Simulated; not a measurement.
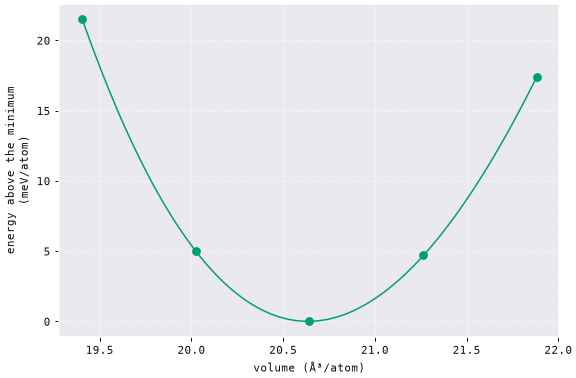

The figure shows the energy above the minimum against volume for BaAs₂Rh₂, space group I4/mmm (No. 139).

The given structure:
```
Ba As Rh
1.0
    -2.00864    2.00864    6.39536
     2.00864   -2.00864    6.39536
     2.00864    2.00864   -6.39536
Ba As Rh
1 2 2
Direct
  0.00000 0.00000 0.00000
  0.35767 0.35767 0.00000
  0.64233 0.64233 0.00000
  0.75000 0.25000 0.50000
  0.25000 0.75000 0.50000
```

Calculation: third-order Birch-Murnaghan fit to density functional energies at scaled volumes of the given relaxed cell, shape and atoms relaxed at each volume (as far as symmetry leaves them free); energies count from the fitted minimum; plane waves with PAW datasets, Γ-centred k mesh. Level: PBEsol, no spin polarisation.

- wave cutoff: 420 eV
- k mesh: 12×12×12
- occupations: Gaussian
- smearing width: 0.1 eV

From this curve and the settings, what does the calculation give for the pressure at the same points?

The pressure falls from 5.97 GPa at volume 19.404 Å³/atom to −4.19 GPa at 21.881 Å³/atom, and changes sign near 20.64 Å³/atom.

```
volume (Å³/atom)  pressure (GPa)
          19.404            5.97
          20.023            2.71
          20.642            0.00
          21.262           -2.30
          21.881           -4.19
```

Wall times with 5 atoms in the input, where recorded: PBEsol fixed-volume relaxation (4 runs), 57 to 65 s each on 2 threads of Intel Xeon Platinum 8488C (Sapphire Rapids); PBEsol cell relaxation, 3.2 min on 2 threads of Arm Neoverse V1. The times give a sense of scale, and aren't a controlled comparison. The hosts were shared with other jobs. The program was a development build.
